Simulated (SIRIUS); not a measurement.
# HfTe2: 7 runs along one coordinate

System: HfTe2 (3 atoms in the cell).
Method: Kohn-Sham DFT of a periodic cell, PBEsol, dojo-sr-pbesol-0.4.1-standard, no spin polarisation (SIRIUS 7.12.0).

The 7 runs differ only in the geometry, by an even scaling of the cell at fixed fractional positions. The structure derives from a Materials Project entry.

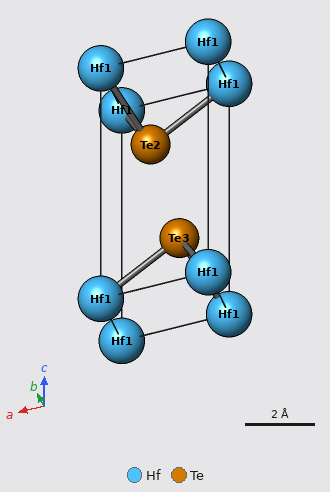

Figure 1. The structure of run 4 (ball-and-stick view of the cell of the calculation, seen at an oblique angle; atoms are numbered from 1 in the order of the input). An atom can appear more than once, as a periodic image.

**Input of run 4**
```
{
  "control": {
    "processing_unit": "cpu",
    "verbosity": 2,
    "num_bands_to_print": 32,
    "print_forces": true,
    "print_stress": true
  },
  "parameters": {
    "electronic_structure_method": "pseudopotential",
    "xc_functionals": ["XC_GGA_X_PBE_SOL", "XC_GGA_C_PBE_SOL"],
    "gk_cutoff": 9.0,
    "pw_cutoff": 18.0,
    "ngridk": [8, 8, 4],
    "shiftk": [0, 0, 0],
    "smearing": "fermi_dirac",
    "smearing_width": 0.0018374661,
    "num_bands": 32,
    "num_mag_dims": 0,
    "num_dft_iter": 100,
    "energy_tol": 1e-08,
    "density_tol": 1e-06
  },
  "iterative_solver": {
    "type": "davidson",
    "min_tolerance": 1e-10
  },
  "mixer": {
    "type": "anderson",
    "beta": 0.7,
    "max_history": 8
  },
  "settings": {
    "tol_ne": 1e-10,
    "pseudo_grid_cutoff": 6.5
  },
  "unit_cell": {
    "lattice_vectors": [
      [7.544542867761, 0.0, 0.0],
      [-3.772271433975, 6.533765783489, 0.0],
      [0.0, 0.0, 13.289239530931]
    ],
    "atom_coordinate_units": "lattice",
    "atom_types": ["Hf", "Te"],
    "atom_files": {
      "Te": "Te.json",
      "Hf": "Hf.json"
    },
    "atoms": {
      "Hf": [
        [0.0, 0.0, 0.0]
      ],
      "Te": [
        [0.6666666667, 0.3333333333, 0.75269935],
        [0.3333333333, 0.6666666667, 0.24730065]
      ]
    }
  }
}
```

Command:
```bash
upf_to_json Te.upf
upf_to_json Hf.upf
OMP_NUM_THREADS=4 sirius.scf --input=sirius.json --output=out.json --task=0
```

Run 5 differs from it as follows:
```diff
-      [7.544542867761, 0.0, 0.0],
-      [-3.772271433975, 6.533765783489, 0.0],
-      [0.0, 0.0, 13.289239530931]
+      [7.594508184021, 0.0, 0.0],
+      [-3.79725409201, 6.577037016694, 0.0],
+      [0.0, 0.0, 13.377250304525]
```

**Results, with one run withheld**

| run | volume per atom (Å³) | free energy per atom, from the lowest run given (meV) | pressure (GPa) |
| --- | --- | --- | --- |
| 1 | 30.416 | 5.14 | 1.98 |
| 2 | 31.063 | 0.00 | 0.55 |
| 3 | 31.711 | 0.38 | −0.75 |
| 4 | 32.358 | 5.74 | −1.92 |
| 5 | 33.005 | ? | ? |
| 6 | 33.652 | 29.53 | −3.93 |
| 7 | 34.299 | 47.08 | −4.78 |

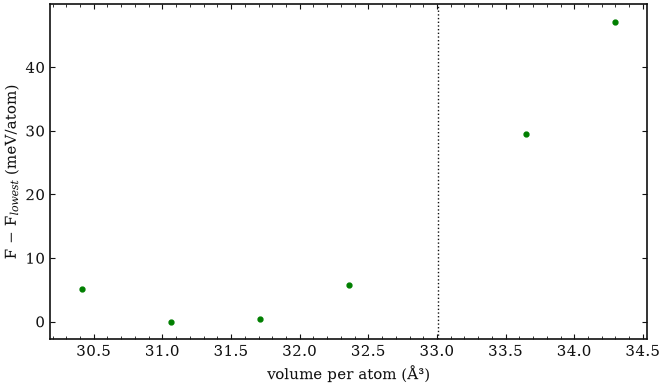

Figure 2. Free energy per atom of the runs given; the dotted line marks run 5.

What should run 5 give?

A cubic polynomial in V^(−2/3) (the Birch–Murnaghan form), fitted to the 6 runs given, misses them by at most 0.01 meV per atom. With x = V^(−2/3) − 0.09880 Å⁻², it reads F = 4.012 − 4978.1 x + 1.3765e+06 x² + 3.0605e+05 x³ (meV per atom). At run 5 it gives 15.61 meV per atom, and the run itself gives 15.61. The slope of the fit gives a pressure −dF/dV of −2.96 GPa there, and the run prints −2.98 GPa. The fit has its minimum at 31.337 Å³ per atom, where V d²F/dV² gives 63.4 GPa. Cell shape and fractional positions are held, so this is the stiffness under even scaling; the relaxed bulk modulus wasn't computed and can be far lower in a crystal of layers, chains or molecules like this one.

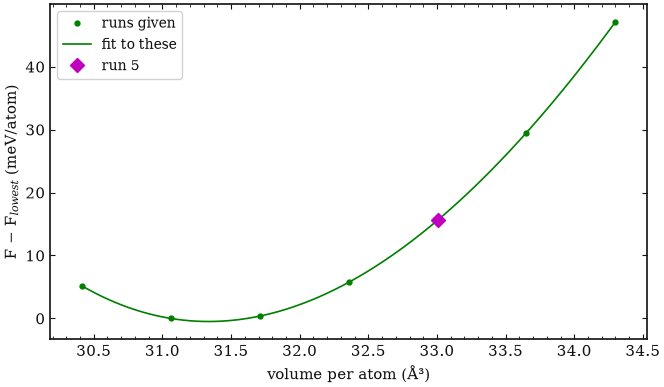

Figure 3. The fit and the withheld run.

**Some lines of the output (run 5)**
```
[...]
[find] Efermi                         :       0.32180267
[find] Total energy                   :    -265.82606716 (Ha),    -531.65213431 (Ry)
[find] Free energy (E-TS)             :    -265.82629454 (Ha),    -531.65258907 (Ry)
[find] Efermi                         :       0.32180691
[find] Total energy                   :    -265.82606717 (Ha),    -531.65213433 (Ry)
[find] Free energy (E-TS)             :    -265.82629455 (Ha),    -531.65258910 (Ry)
[find] Efermi                         :       0.32180781
[find] Total energy                   :    -265.82606717 (Ha),    -531.65213434 (Ry)
[find] Free energy (E-TS)             :    -265.82629455 (Ha),    -531.65258911 (Ry)
[find] Efermi                         :       0.32180779
[find] Efermi                         :       0.32180839
[find] Total energy                   :    -265.82606717 (Ha),    -531.65213435 (Ry)
[find] Efermi                         :       0.32180808
[find] Efermi                         :       0.32180826
```

Notes: Spin–orbit coupling is left out, which matters for Hf.

Run times: 7 timed runs behind this (PBEsol single point; inputs of 3 atoms) took 80 to 99 s of wall time each (median 82 s), on 4 threads of Intel Xeon Platinum 8259CL (Skylake/Cascade Lake). The hosts were shared, so the times are rough.
